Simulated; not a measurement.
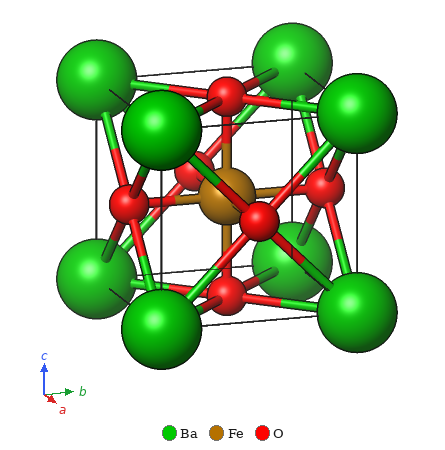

View slightly off an axis, drawn as a ball-and-stick model. Thin lines show the simulation cell, with boundary atoms drawn in all their periodic places.

```xyz
5
Lattice="3.9468 0.0000 0.0000 0.0000 3.9468 0.0000 0.0000 0.0000 3.9468" Properties=species:S:1:pos:R:3 pbc="T T T"
Ba    3.9468    0.0000    3.9468
Fe    1.9734    1.9734    1.9734
O     1.9734    1.9734    0.0000
O     0.0000    1.9734    1.9734
O     1.9734    0.0000    1.9734
```

Results below were computed with DFT PBE, scalar-relativistic, plane waves, PAW; the settings were E_cut = 420 eV, k-points on a 10×10×10 grid, Gaussian smearing of 0.1 eV, collinear spins. The state is ferromagnetic.

Question: How charged are the atoms, by the Bader scheme?

Answer: Ba +1.55 e; Fe +1.69 e; O -1.08 e.

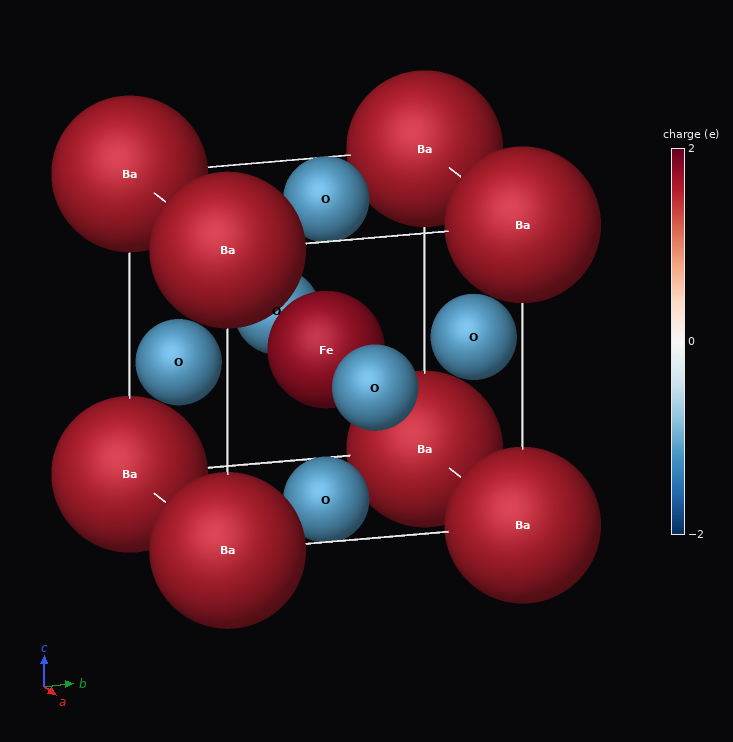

The atoms coloured by those charges.

Its origin is a structure as deposited in the Crystallography Open Database. Earlier steps of the study may have refined or changed the cell and positions. The program was used for an electronic-structure calculation on it.

The run behind this (5 atoms in its input, 3 SCF iterations) took 34 s (wall time) on 2 threads of Arm Neoverse V2, with a peak memory of 0.47 GiB. Command: `dft run input.yaml --threads 2 --pin off --max-ram 5120MiB --backend cpu --events-out ev --progress --plain --runs-dir out`. The host was shared, so the time is rough. The program was a development build.
